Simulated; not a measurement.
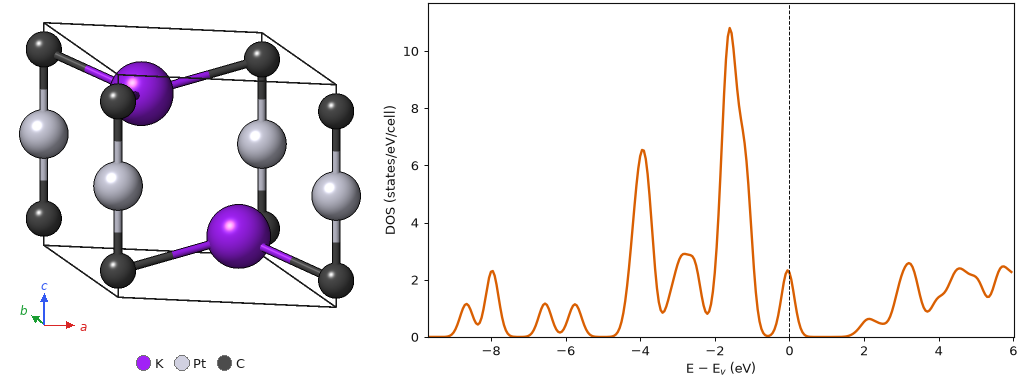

Density of states, beside the structure. Energies are counted from the top of the valence band. The curve is built from the levels of the k mesh with Gaussians 0.4 eV wide, which also blur the band edges.

System: K$_{2}$PtC$_{2}$, space group P-3m1, 5 atoms in the cell, uniaxial (z) strain +1.8%.

```cif
data_structure
_symmetry_space_group_name_H-M 'P-3m1'
_symmetry_Int_Tables_number 164
_cell_length_a 5.1219
_cell_length_b 5.1219
_cell_length_c 5.3072
_cell_angle_alpha 90.000
_cell_angle_beta 90.000
_cell_angle_gamma 120.000
_cell_volume 120.58
loop_
_atom_site_label
_atom_site_type_symbol
_atom_site_symmetry_multiplicity
_atom_site_Wyckoff_symbol
_atom_site_fract_x
_atom_site_fract_y
_atom_site_fract_z
_atom_site_occupancy
K1 K 2 d 0.33333 0.66667 0.77425 1
Pt1 Pt 1 b 0.00000 0.00000 0.50000 1
C1 C 2 c 0.00000 0.00000 0.88026 1
```

Level of theory: DFT, HSE06, plane waves, PAW, no spin polarisation, 6×6×4 k mesh.

**Metal or insulator, going by the density of states?**

There is a gap; over the k points computed it is 1.84 eV.

**Where is the tallest peak of the filled states in the window?**

Within the window shown, the tallest peak of the filled states lies 1.6 eV under the valence-band top, at about 11 states per eV and cell.

The atoms aren't at rest in this cell (largest force 0.6 eV/Å), so the relaxed material can differ. Spin-orbit coupling is left out, which matters for Pt.

Cost: the HSE06 single point behind this (5 atoms in its input) took 84 s (wall time) on 4 threads of Arm Neoverse V2. The command was `dft run input.yaml --threads 4 --pin off --max-ram 4608MiB --backend cpu --events-out ev --progress --plain --runs-dir out`. The host was shared, and the program was a development build.
